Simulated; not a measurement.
Start from this file.

```cif
data_structure
_symmetry_space_group_name_H-M 'P 1'
_symmetry_Int_Tables_number 1
_cell_length_a 2.5480
_cell_length_b 2.6225
_cell_length_c 4.0742
_cell_angle_alpha 90.000
_cell_angle_beta 90.000
_cell_angle_gamma 114.775
_cell_volume 24.72
loop_
_atom_site_label
_atom_site_type_symbol
_atom_site_fract_x
_atom_site_fract_y
_atom_site_fract_z
_atom_site_occupancy
Ru1 Ru 0.30983 0.66039 0.75000 1
Ru2 Ru 0.64943 0.30983 0.25000 1
```

Q: What would you see if this were drawn?

A: The element is ruthenium. Strictly the space group is P2_1/m (No. 11, within 0.01 Å). It is a distorted form of a primitive hexagonal structure, space group P6_3/mmc (No. 194) within 0.45 Å: hexagonal close-packed (Mg type). The cell holds two atoms.

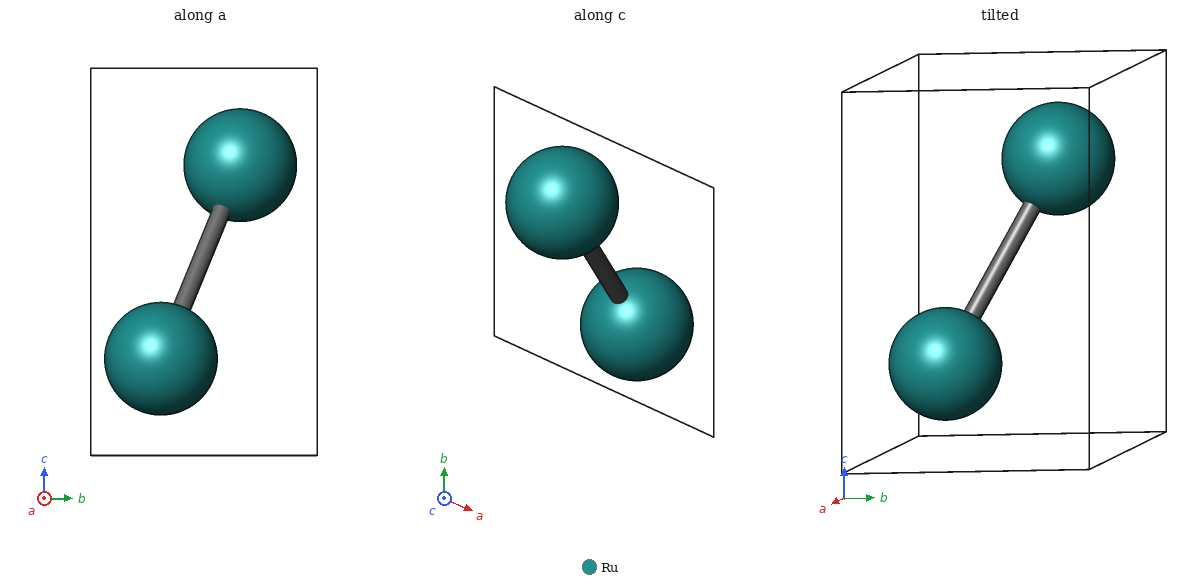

This ball-and-stick model is shown along the a axis, along the c axis and slightly off an axis. The unit cell is drawn as a box.

The structure was taken from a structure based on an entry of the Materials Project. The cell was then strained or its atoms displaced on purpose. The program was used for an electronic-structure calculation on it.

At this level of theory the cell isn't at rest (compressed, at 27 GPa), so its distances can differ from those at equilibrium, the more so the softer the solid.

Run time: the LDA single point behind this (2 atoms in its input) took 6.7 s (wall time) on 4 threads of Intel Xeon Platinum 8259CL (Skylake/Cascade Lake), with a peak memory of 0.53 GiB. Command: `dft run input.yaml --threads 4 --pin off --max-ram 8192MiB --backend cpu --events-out ev --progress --plain --runs-dir out`. The host was shared with other jobs. The program was a development build.
